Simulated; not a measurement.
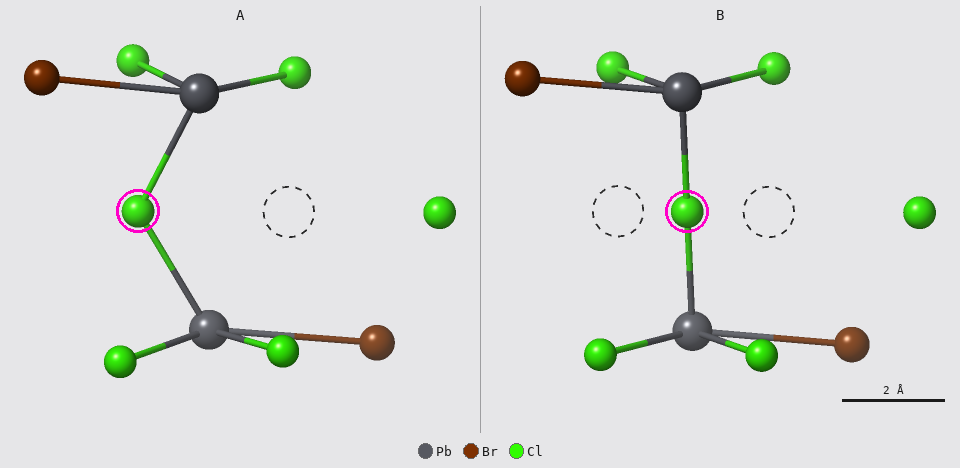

A vacancy jump of chlorine in PbBrCl (P4/nmm phase), in a cell of charge +1 (on a uniform background) with 23 atoms, whose images lie 9.1 Å apart. One frame is the relaxed vacancy; in the other the neighbouring Cl atom (ringed) was set half-way along its jump of 3.22 Å and all atoms were relaxed in the symmetry of that start. Dashed circles mark empty sites. Style: ball-and-stick. Shown: the slice 3.8 Å thick through the jump, out to 4.8 Å from its middle, across the jump.

The calculation used DFT PBEsol, scalar-relativistic, plane waves, PAW. (plane-wave cutoff 420 eV; k-point mesh 4 × 4 × 4; occupations gaussian; smearing width 0.05 eV; no spin polarisation; atoms relaxed in a fixed cell; force threshold 0.02 eV/Å).

**Which frame is the half-way one, and how far apart are the two in energy?**

Frame B is the half-way start after relaxation. It lies 0.31 eV above the relaxed vacancy. The atom stays half-way, on the straight line. The symmetry of the start was kept and can hold it there, so for a path with one hump at the middle this is the barrier or an upper bound to it. There it has 2 Pb as nearest neighbours, the closest at 2.68 Å. The gap on the mesh is 3.00 eV with the relaxed vacancy and 2.62 eV half-way.

Limits of the set-up: the cell is charged, on a uniform background, and energies carry no finite-size correction.

Of two of the runs behind this (PBEsol relaxation; inputs of 23 atoms), the shorter took 68 s of wall time and the longer 93 s, on 4 threads of AMD EPYC 9R45 (Zen 5). Launch command: `dft run input.yaml --threads 4 --pin off --max-ram 9216MiB --backend cpu --events-out ev --progress --plain --runs-dir out`. The hosts were shared with other jobs. The program was a development build.
